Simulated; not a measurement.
# GeTe: a listed cell, distorted in several ways

A set of self-consistent runs on GeTe under distortions that keep the symmetry, other functionals, to map its energy surface near the listed cell.

Computed with an electronic-structure code (DFT r2SCAN, scalar-relativistic, plane waves, PAW, unless a step's input says otherwise).

### Step 1. The system as given

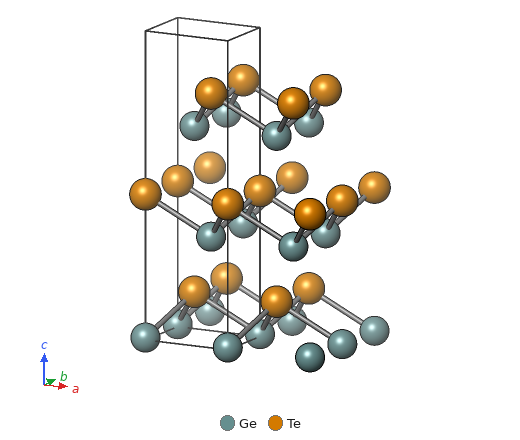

Start, viewed slightly off an axis; germanium teal, tellurium orange. 2×2×1 cells are drawn. Atoms on the faces are drawn again on the opposite ones. The cell drawn here is the conventional one, which holds 3 of the cells typed in the input.

As a file:

```
Ge Te
1.0
     2.09449    1.20926    3.67903
    -2.09449    1.20926    3.67903
     0.00000   -2.41851    3.67903
Ge Te
1 1
Direct
  0.99222 0.99222 0.99222
  0.52878 0.52878 0.52878
```

The structure comes from the Materials Project (structure only).

### Step 2. Probe: one point on a coarse mesh

Input file input.yaml:

```yaml
crystal:
  lattice:
    - [2.0944933972, 1.2092563267, 3.6790257848]
    - [-2.0944933972, 1.2092563267, 3.6790257848]
    - [0.0, -2.4185126534, 3.6790257848]
  atoms:
    - { symbol: Ge, position: [0.99222319, 0.99222319, 0.99222319] }
    - { symbol: Te, position: [0.52877681, 0.52877681, 0.52877681] }
basis:
  ecutwfc: 500
kpoints:
  mp_grid: { grid: [6, 6, 6] }
hamiltonian:
  xc: r2scan
scf:
  occupations: { method: gaussian, width: 0.1 }
output:
  forces: true
  stress: true
  eigenvalues: true
```

The run is started by

```bash
> dft run input.yaml --threads 1 --pin off --max-ram 3584MiB --backend cpu --events-out ev --progress --plain --runs-dir out
```

The program printed, cut to the lines that bear on the results:

```text
Warning: RAYON_NUM_THREADS=1 ignored (pool sized by the plan → 1); use --threads N
[...]
Pseudopotentials: kind: paw
Pseudopotential: Ge, paw, valence charge 14, recommended cutoff 500 eV (meta_gga), Ge.paw
Pseudopotential: Te, paw, valence charge 16, recommended cutoff 500 eV (meta_gga), Te.paw
Functional definition: r2SCAN
[...]
Crystal: 2 atoms, lattice volume = 55.909 Å³
Basis set: ecut = 500 eV, 1411 PW (Γ), exchange–correlation on 144×144×144 points (64 copies of the dense FFT grid, shifted against one another)
Bands: 19, of which v1, the nominal top of the filled ones, is band 15 counted from 1 (14 counted from 0)
Symmetry: 6 space group operations
Space group: R3m (ITA 160), of the structure as read, at distance tolerance 3.8e-5 Å
k-points: 32 of 216 (time reversal used)
[...]
SCF iter   1: F=—  HF=-11297.790777 eV  |F-HF|=—  |Δ(HF+E_count)|=         —  Δρ=4.68e-3  dr2=9.68e-3  dr2_τ=1.08e-3  ethr=1.77e-3  ⟨swp⟩=5.7  Hψ=3057  notcnv=0
[...]
SCF iter   6: F=-11297.797116 eV  HF=-11297.797116 eV  |F-HF|=2.92e-8  |Δ(HF+E_count)|=   8.04e-7  Δρ=1.01e-5  dr2=3.14e-8  dr2_τ=1.83e-9  ethr=3.33e-10  ⟨swp⟩=7.7  Hψ=3042  notcnv=0
[...]
SCF converged after 6 iterations
Free energy (F): -11297.797116 eV
[...]
E sigma→0 (E₀):  -11297.797116 eV
Entropy (-TS):   -0.000000 eV (-0.000 meV/atom)
Fermi energy:    9.028835 eV
[...]
--- Forces (eV/Å), atoms counted from 1 ---
  atom   1  Ge    -0.00000000    -0.00000000    -0.03653756
  atom   2  Te     0.00000000     0.00000000     0.03652338
[...]
--- Stress (GPa, compression-positive) ---
        0.040991       0.000000       0.000000
        0.000000       0.040991      -0.000000
        0.000000       0.000000       0.163984
  P = ⅓ Tr σ = 0.0820 GPa (0.820 kbar)
--- Band table (eV; the first three rows and the last of 32) ---
  k-point 0: bands = ["-29.1496", "-29.1496", "-29.1295", "-29.1295", "-29.1211", "-16.7317", "-16.7317", "-16.7177", "-16.7177", "-16.7120", "-4.8950", "3.7391", "6.7339", "6.8809", "6.8809", "11.3421", "12.0673", "12.0673", "15.1580"]
[...]
```

Run time: 9.4 s. Hardware: 1 thread of Arm Neoverse V1, shared host; peak memory 0.54 GiB.

The probe gives pressure 0.1 GPa, largest force 0.04 eV/Å, gap on this mesh 0.68 eV. By this gap the next run takes a mesh of 12×12×12 and a smearing of 0.02 eV.

### Step 3. The listed cell as it stands

Edit input.yaml of step 2 so:

```diff
@@ -11,3 +11,3 @@
 kpoints:
-  mp_grid: { grid: [6, 6, 6] }
+  mp_grid: { grid: [12, 12, 12] }
 hamiltonian:
@@ -15,3 +15,3 @@
 scf:
-  occupations: { method: gaussian, width: 0.1 }
+  occupations: { method: gaussian, width: 0.02 }
 output:
@@ -20 +20,2 @@
   eigenvalues: true
+  populations: true
```

The run is started by

```bash
> dft run input.yaml --threads 1 --pin off --max-ram 3584MiB --backend cpu --events-out ev --progress --plain --runs-dir out
```

The program printed, cut to the lines that bear on the results:

```text
Warning: RAYON_NUM_THREADS=1 ignored (pool sized by the plan → 1); use --threads N
[...]
[... 4 set-up lines as earlier in the session ...]
[...]
Crystal: 2 atoms, lattice volume = 55.909 Å³
Basis set: ecut = 500 eV, 1411 PW (Γ), exchange–correlation on 144×144×144 points (64 copies of the dense FFT grid, shifted against one another)
Bands: 19, of which v1, the nominal top of the filled ones, is band 15 counted from 1 (14 counted from 0)
[... 2 set-up lines as earlier in the session ...]
k-points: 189 of 1728 (time reversal used)
[...]
SCF converged after 6 iterations
Free energy (F): -11297.786127 eV
[...]
E sigma→0 (E₀):  -11297.786127 eV
Fermi energy:    9.024976 eV
[...]
--- Forces (eV/Å), atoms counted from 1 ---
  atom   1  Ge     0.00000000     0.00000000     0.02548622
  atom   2  Te     0.00000000     0.00000000    -0.02553605
[...]
--- Stress (GPa, compression-positive) ---
        0.033814       0.000000       0.000000
       -0.000000       0.033814       0.000000
        0.000000       0.000000       0.151163
  P = ⅓ Tr σ = 0.0729 GPa (0.729 kbar)
--- Band table (eV; the first three rows and the last of 189) ---
  k-point 0: bands = ["-29.1435", "-29.1435", "-29.1235", "-29.1235", "-29.1151", "-16.7379", "-16.7379", "-16.7237", "-16.7237", "-16.7178", "-4.8941", "3.7406", "6.7376", "6.8803", "6.8803", "11.3375", "12.0654", "12.0654", "15.1600"]
[...]
--- Löwdin populations: 2 sites ---
  site symbol       q [e]
     0     Ge     14.0960
     1     Te     15.8420
  spilling = 0.002069 (of n_electrons = 30.000000)
```

Wall time 57 s (1 thread of Arm Neoverse V1, shared host); peak memory 0.68 GiB.

Site by site:

```
atom  Löwdin electrons
 Ge1             14.10
 Te2             15.84
```

### Step 4. A distortion that keeps the symmetry

The change: strain xx, yy, zz, yz, xz, xy = +0.9, +0.9, -8.1, +0.0, +0.0, +0.0 %; atoms moved by 0.10 Å root mean square, at most 0.10 Å.

Input file input.yaml:

```yaml
crystal:
  lattice:
    - [2.1138046263, 1.22040567, 3.3818340819]
    - [-2.1138046263, 1.22040567, 3.3818340819]
    - [0.0, -2.4408113401, 3.3818340819]
  atoms:
    - { symbol: Ge, position: [0.9831628204, 0.9831628204, 0.9831628204] }
    - { symbol: Te, position: [0.5378371796, 0.5378371796, 0.5378371796] }
basis:
  ecutwfc: 500
kpoints:
  mp_grid: { grid: [12, 12, 12] }
hamiltonian:
  xc: r2scan
scf:
  occupations: { method: gaussian, width: 0.02 }
output:
  forces: true
  stress: true
  eigenvalues: true
```

The run is started by

```bash
> dft run input.yaml --threads 1 --pin off --max-ram 3584MiB --backend cpu --events-out ev --progress --plain --runs-dir out
```

The program printed, cut to the lines that bear on the results:

```text
Warning: RAYON_NUM_THREADS=1 ignored (pool sized by the plan → 1); use --threads N
[...]
[... 4 set-up lines as earlier in the session ...]
[...]
Crystal: 2 atoms, lattice volume = 52.345 Å³
Basis set: ecut = 500 eV, 1339 PW (Γ), exchange–correlation on 128×128×128 points (64 copies of the dense FFT grid, shifted against one another)
Bands: 19, of which v1, the nominal top of the filled ones, is band 15 counted from 1 (14 counted from 0)
[... 1 set-up line as earlier in the session ...]
Space group: R3m (ITA 160), of the structure as read, at distance tolerance 3.7e-5 Å
k-points: 189 of 1728 (time reversal used)
[...]
SCF iter   1: F=—  HF=-11297.546822 eV  |F-HF|=—  |Δ(HF+E_count)|=         —  Δρ=5.00e-3  dr2=1.20e-2  dr2_τ=1.67e-3  ethr=1.77e-3  ⟨swp⟩=6.2  Hψ=18993  notcnv=0
[...]
SCF iter   6: F=-11297.558731 eV  HF=-11297.558731 eV  |F-HF|=5.68e-8  |Δ(HF+E_count)|=   1.95e-6  Δρ=1.65e-5  dr2=5.98e-8  dr2_τ=3.25e-9  ethr=3.33e-10  ⟨swp⟩=5.0  Hψ=19653  notcnv=0
[...]
SCF converged after 6 iterations
Free energy (F): -11297.558731 eV
[...]
E sigma→0 (E₀):  -11297.558731 eV
Fermi energy:    9.897581 eV
[...]
--- Forces (eV/Å), atoms counted from 1 ---
  atom   1  Ge     0.00000000    -0.00000000     1.31314536
  atom   2  Te     0.00000000     0.00000000    -1.31312542
[...]
--- Stress (GPa, compression-positive) ---
        4.774409      -0.000000       0.000000
       -0.000000       4.774409      -0.000000
       -0.000000      -0.000000       7.161275
  P = ⅓ Tr σ = 5.5700 GPa (55.700 kbar)
--- Band table (eV; the first three rows and the last of 189) ---
  k-point 0: bands = ["-28.4002", "-28.4002", "-28.3464", "-28.3464", "-28.3272", "-15.7574", "-15.7574", "-15.7289", "-15.7289", "-15.7195", "-4.5434", "5.2257", "7.1798", "7.1798", "8.5653", "11.7943", "12.9898", "12.9898", "16.0295"]
[...]
```

It took 47 s on 1 thread of Arm Neoverse V1, shared host; peak memory 0.65 GiB.

### Step 5. Changing settings: mp_grid.shift [0.5, 0.5, 0.5], accuracy low, ecutwfc left to its default

Edit input.yaml of step 4 so:

```diff
@@ -8,6 +8,4 @@
     - { symbol: Te, position: [0.5378371796, 0.5378371796, 0.5378371796] }
-basis:
-  ecutwfc: 500
 kpoints:
-  mp_grid: { grid: [12, 12, 12] }
+  mp_grid: { grid: [12, 12, 12], shift: [0.5, 0.5, 0.5] }
 hamiltonian:
@@ -18,3 +16,4 @@
   forces: true
+  eigenvalues: true
   stress: true
-  eigenvalues: true
+accuracy: low
```

The run is started by

```bash
> dft run input.yaml --threads 1 --pin off --max-ram 3584MiB --backend cpu --events-out ev --progress --plain --runs-dir out
```

The program printed, cut to the lines that bear on the results:

```text
settings of this run that can trade accuracy for cost: accuracy: low. Do not mix this run's numbers with those of runs without the same settings; the input reference describes each key
Warning: RAYON_NUM_THREADS=1 ignored (pool sized by the plan → 1); use --threads N
[...]
[... 4 set-up lines as earlier in the session ...]
[...]
Crystal: 2 atoms, lattice volume = 52.345 Å³
Basis set: ecut = 500 eV, 1339 PW (Γ), exchange–correlation on 96×96×96 points (27 copies of the dense FFT grid, shifted against one another)
Bands: 19, of which v1, the nominal top of the filled ones, is band 15 counted from 1 (14 counted from 0)
[... 1 set-up line as earlier in the session ...]
[...]
SCF converged after 6 iterations
Free energy (F): -11297.558772 eV
[...]
E sigma→0 (E₀):  -11297.558772 eV
Fermi energy:    9.885299 eV
[...]
--- Forces (eV/Å), atoms counted from 1 ---
  atom   1  Ge     0.00000000    -0.00000000     1.31411662
  atom   2  Te     0.00000000     0.00000000    -1.31409658
[...]
--- Stress (GPa, compression-positive) ---
        4.772838      -0.000000      -0.000000
       -0.000000       4.772838      -0.000000
        0.000000      -0.000000       7.157994
  P = ⅓ Tr σ = 5.5679 GPa (55.679 kbar)
--- Band table (eV; the first three rows and the last of 182) ---
  k-point 0: bands = ["-28.4003", "-28.4003", "-28.3465", "-28.3465", "-28.3272", "-15.7575", "-15.7575", "-15.7288", "-15.7288", "-15.7194", "-4.5262", "5.1395", "7.1791", "7.1791", "8.5857", "11.7903", "12.9306", "12.9306", "16.0260"]
[...]
settings of this run that can trade accuracy for cost: accuracy: low. Do not mix this run's numbers with those of runs without the same settings; the input reference describes each key
```

Wall time 45 s (1 thread of Arm Neoverse V1, shared host); peak memory 0.56 GiB.

| run | ending | energy change | pressure (GPa) | gap (eV) | force (eV/Å) | cycles | time |
| --- | --- | --- | --- | --- | --- | --- | --- |
| step 4 | converged | 0 | 5.6 | 0.50 | 1.31 | 6 | 47 s |
| variant | converged | 0.0 meV/atom | 5.6 | 0.57 | 1.31 | 6 | 45 s |

Changing the k-point mesh and accuracy level moves the energy by 0.0 meV/atom, and the gap on the mesh goes from 0.50 to 0.57 eV. A gap read on a mesh depends on which points the mesh holds, so that change can be sampling alone.

### Step 6. Another functional, on a distorted cell: PBEsol

What differs from the listed cell: strain xx, yy, zz, yz, xz, xy = -0.3, -0.3, +2.7, +0.0, +0.0, +0.0 %; atoms moved by 0.10 Å root mean square, at most 0.10 Å.

Input file input.yaml:

```yaml
crystal:
  lattice:
    - [2.0872045602, 1.2050481147, 3.7765935486]
    - [-2.0872045602, 1.2050481147, 3.7765935486]
    - [0.0, -2.4100962294, 3.7765935486]
  atoms:
    - { symbol: Ge, position: [0.9831628204, 0.9831628204, 0.9831628204] }
    - { symbol: Te, position: [0.5378371796, 0.5378371796, 0.5378371796] }
basis:
  ecutwfc: 420
kpoints:
  mp_grid: { grid: [12, 12, 12] }
hamiltonian:
  xc: pbesol
scf:
  occupations: { method: gaussian, width: 0.02 }
output:
  forces: true
  stress: true
  eigenvalues: true
  populations: true
```

The run is started by

```bash
> dft run input.yaml --threads 1 --pin off --max-ram 3584MiB --backend cpu --events-out ev --progress --plain --runs-dir out
```

The program printed, cut to the lines that bear on the results:

```text
Warning: RAYON_NUM_THREADS=1 ignored (pool sized by the plan → 1); use --threads N
[...]
[... 1 set-up line as earlier in the session ...]
Pseudopotential: Ge, paw, valence charge 14, recommended cutoff 420 eV (normal), Ge.paw
Pseudopotential: Te, paw, valence charge 16, recommended cutoff 420 eV (normal), Te.paw
Functional definition: PBEsol
[...]
Crystal: 2 atoms, lattice volume = 56.993 Å³
Basis set: ecut = 420 eV, 1129 PW (Γ), exchange–correlation on 60×60×60 points (8 copies of the dense FFT grid, shifted against one another)
Bands: 19, of which v1, the nominal top of the filled ones, is band 15 counted from 1 (14 counted from 0)
[... 2 set-up lines as earlier in the session ...]
k-points: 189 of 1728 (time reversal used)
[...]
SCF converged after 6 iterations
Free energy (F): -11155.052554 eV
[...]
E sigma→0 (E₀):  -11155.052554 eV
Fermi energy:    8.645136 eV
[...]
--- Forces (eV/Å), atoms counted from 1 ---
  atom   1  Ge    -0.00000000     0.00000000     1.00753186
  atom   2  Te    -0.00000000     0.00000000    -1.00753067
[...]
--- Stress (GPa, compression-positive) ---
        0.884669      -0.000000       0.000000
        0.000000       0.884669       0.000000
       -0.000000       0.000000       0.338125
  P = ⅓ Tr σ = 0.7025 GPa (7.025 kbar)
--- Band table (eV; the first three rows and the last of 189) ---
  k-point 0: bands = ["-28.5104", "-28.5104", "-28.4725", "-28.4725", "-28.4588", "-16.2346", "-16.2346", "-16.2150", "-16.2150", "-16.2090", "-4.7453", "3.5023", "6.5914", "6.5914", "6.8783", "10.0546", "11.3674", "11.3674", "14.8186"]
[...]
--- Löwdin populations: 2 sites ---
  site symbol       q [e]
     0     Ge     14.1449
     1     Te     15.7893
  spilling = 0.002192 (of n_electrons = 30.000000)
```

Wall time 23 s (1 thread of Arm Neoverse V1, shared host); peak memory 0.48 GiB.

By site:

```csv
atom,Löwdin electrons
Ge1,14.14
Te2,15.79
```

### Step 7. Strain and moves within the space group

The change: strain xx, yy, zz, yz, xz, xy = -1.7, -1.7, +7.3, +0.0, +0.0, +0.0 %; atoms moved by 0.15 Å root mean square, at most 0.15 Å.

Input file input.yaml:

```yaml
crystal:
  lattice:
    - [2.0598295315, 1.1892431345, 3.9492502287]
    - [-2.0598295315, 1.1892431345, 3.9492502287]
    - [0.0, -2.378486269, 3.9492502287]
  atoms:
    - { symbol: Ge, position: [0.9786326356, 0.9786326356, 0.9786326356] }
    - { symbol: Te, position: [0.5423673644, 0.5423673644, 0.5423673644] }
basis:
  ecutwfc: 500
kpoints:
  mp_grid: { grid: [12, 12, 12] }
hamiltonian:
  xc: r2scan
scf:
  occupations: { method: gaussian, width: 0.02 }
output:
  forces: true
  stress: true
  eigenvalues: true
  populations: true
```

The run is started by

```bash
> dft run input.yaml --threads 1 --pin off --max-ram 3584MiB --backend cpu --events-out ev --progress --plain --runs-dir out
```

The program printed, cut to the lines that bear on the results:

```text
Warning: RAYON_NUM_THREADS=1 ignored (pool sized by the plan → 1); use --threads N
[...]
[... 4 set-up lines as earlier in the session ...]
[...]
Crystal: 2 atoms, lattice volume = 58.045 Å³
Basis set: ecut = 500 eV, 1503 PW (Γ), exchange–correlation on 144×144×144 points (64 copies of the dense FFT grid, shifted against one another)
Bands: 19, of which v1, the nominal top of the filled ones, is band 15 counted from 1 (14 counted from 0)
[... 1 set-up line as earlier in the session ...]
Space group: R3m (ITA 160), of the structure as read, at distance tolerance 3.9e-5 Å
k-points: 189 of 1728 (time reversal used)
[...]
SCF converged after 6 iterations
Free energy (F): -11297.590817 eV
[...]
E sigma→0 (E₀):  -11297.590817 eV
Fermi energy:    8.645205 eV
[...]
--- Forces (eV/Å), atoms counted from 1 ---
  atom   1  Ge     0.00000000     0.00000000     1.52952124
  atom   2  Te     0.00000000    -0.00000000    -1.52941221
[...]
--- Stress (GPa, compression-positive) ---
        4.505060      -0.000000      -0.000000
       -0.000000       4.505060      -0.000000
       -0.000000      -0.000000       3.577162
  P = ⅓ Tr σ = 4.1958 GPa (41.958 kbar)
--- Band table (eV; the first three rows and the last of 189) ---
  k-point 0: bands = ["-29.7840", "-29.7840", "-29.7267", "-29.7267", "-29.7068", "-17.1034", "-17.1034", "-17.0707", "-17.0707", "-17.0611", "-5.6550", "3.1489", "6.1510", "6.1510", "6.6032", "9.5414", "11.1477", "11.1477", "15.4520"]
[...]
--- Löwdin populations: 2 sites ---
  site symbol       q [e]
     0     Ge     14.1490
     1     Te     15.7788
  spilling = 0.002407 (of n_electrons = 30.000000)
```

It took 58 s on 1 thread of Arm Neoverse V1, shared host; peak memory 0.68 GiB.

By site:

| atom | Löwdin electrons |
| --- | --- |
| Ge1 | 14.15 |
| Te2 | 15.78 |

### Step 8. Changing settings: starting moments, mixing.algorithm anderson, mixing.beta 0.3, scf.algorithm density_mixing, spin_polarized true

Input file input.yaml:

```yaml
crystal:
  lattice:
    - [2.0598295315, 1.1892431345, 3.9492502287]
    - [-2.0598295315, 1.1892431345, 3.9492502287]
    - [0.0, -2.378486269, 3.9492502287]
  atoms:
    - { symbol: Ge, position: [0.9786326356, 0.9786326356, 0.9786326356], spin: 2.0 }
    - { symbol: Te, position: [0.5423673644, 0.5423673644, 0.5423673644], spin: 2.0 }
basis:
  ecutwfc: 500
kpoints:
  mp_grid: { grid: [12, 12, 12] }
hamiltonian:
  xc: r2scan
scf:
  occupations: { method: gaussian, width: 0.02 }
  mixing: { algorithm: anderson, beta: 0.3 }
  algorithm: density_mixing
output:
  forces: true
  eigenvalues: true
  stress: true
magnetization:
  spin_polarized: true
```

The run is started by

```bash
> dft run input.yaml --threads 1 --pin off --max-ram 3584MiB --backend cpu --events-out ev --progress --plain --runs-dir out
```

The program printed, cut to the lines that bear on the results:

```text
Warning: RAYON_NUM_THREADS=1 ignored (pool sized by the plan → 1); use --threads N
[...]
[... 4 set-up lines as earlier in the session ...]
[...]
Crystal: 2 atoms, lattice volume = 58.045 Å³
Basis set: ecut = 500 eV, 1503 PW (Γ), exchange–correlation on 144×144×144 points (64 copies of the dense FFT grid, shifted against one another)
Bands: 21, of which v1, the nominal top of the filled ones, is band 15 counted from 1 (14 counted from 0)
[... 2 set-up lines as earlier in the session ...]
Magnetic group: BNS 160.65 (UNI 1295), of the structure as read, at distance tolerance 3.9e-5 Å
k-points: 189 of 1728 (time reversal used)
[...]
Starting moments: Σ|m| = 4 μB on 2 of 2 sites
[...]
WARN: the starting moments were not kept: the SCF closed with an absolute magnetisation of 3.7e-6 μB, where they sum to 4 μB in size (2 sites). That is at most 0.1 of that sum. Measured as dr2_m measures the in/out step, that magnetisation stands 1.5e-12 eV from none, at or under the [...]
SCF converged after 17 iterations
Magnetization: 0.0000 μB (15.0000 up, 15.0000 down)
Absolute magnetization: 0.0000 μB (∫|ρ↑−ρ↓|, with the PAW one-centre terms)
Spin contamination: 0.0000 ħ² per cell (⟨S²⟩ above its minimum at these occupations)
Per-site moments (μB) at R_I (Å): [(6.661361875385706e-7, 1.102572167276483), (-1.330699520342231e-7, 1.102572167276483)]
Free energy (F): -11297.590817 eV
[...]
E sigma→0 (E₀):  -11297.590817 eV
Fermi energy:    8.645217 eV
[...]
--- Forces (eV/Å), atoms counted from 1 ---
  atom   1  Ge     0.00000000     0.00000000     1.52951739
  atom   2  Te     0.00000000    -0.00000000    -1.52951330
[...]
--- Stress (GPa, compression-positive) ---
        4.505014       0.000000      -0.000000
       -0.000000       4.505014      -0.000000
        0.000000      -0.000000       3.577200
  P = ⅓ Tr σ = 4.1957 GPa (41.957 kbar)
--- Band table (eV; the first three rows and the last of 378) ---
  k-point 0 ↑: bands = ["-29.7841", "-29.7841", "-29.7268", "-29.7268", "-29.7069", "-17.1034", "-17.1034", "-17.0707", "-17.0707", "-17.0611", "-5.6550", "3.1489", "6.1510", "6.1510", "6.6032", "9.5414", "11.1477", "11.1477", "15.4520", "15.4520", "16.1655"]
[...]
```

It took 3.9 min on 1 thread of Arm Neoverse V1, shared host; peak memory 0.92 GiB.

| run | ending | energy change | pressure (GPa) | gap (eV) | force (eV/Å) | cycles | time |
| --- | --- | --- | --- | --- | --- | --- | --- |
| step 7 | converged | 0 | 4.2 | 0.43 | 1.53 | 6 | 58 s |
| variant | converged | 0.0 meV/atom | 4.2 | 0.43 | 1.53 | 17 | 3.9 min |

With the changed mixing, solver and spin polarisation the energy stays within 0.5 meV/atom: no moment survives, so both runs end on the same non-magnetic state.

### Step 9. Summary of results

| step | case | energy (meV/atom) | pressure (GPa) | largest force (eV/Å) | gap on the mesh (eV) |
| --- | --- | --- | --- | --- | --- |
|  | listed cell | 0 | 0.1 | 0.03 | 0.67 |
| 4 | a distortion that keeps the symmetry | +113.7 | 5.6 | 1.31 | 0.50 |
| 6 | another functional, on a distorted cell: PBEsol | n/a | 0.7 | 1.01 | 0.50 |
| 7 | strain and moves within the space group | +97.7 | 4.2 | 1.53 | 0.43 |

Energies are counted from the listed cell, with the smearing taken to zero. Other atoms or functionals have another zero of energy (n/a). 

In words: At the listed geometry the pressure is 0.1 GPa and the largest force 0.03 eV/Å: close to this functional's equilibrium. Every comparable distortion costs energy. The costliest is step 4, at 114 meV/atom. Among the distorted cells of the listed formula and level the largest force, 1.53 eV/Å, acts on Ge1 in step 7. Among the distorted cells the gap runs from 0.43 eV to 0.50 eV. These runs have no spin-orbit coupling; with Te it would split and shift bands.
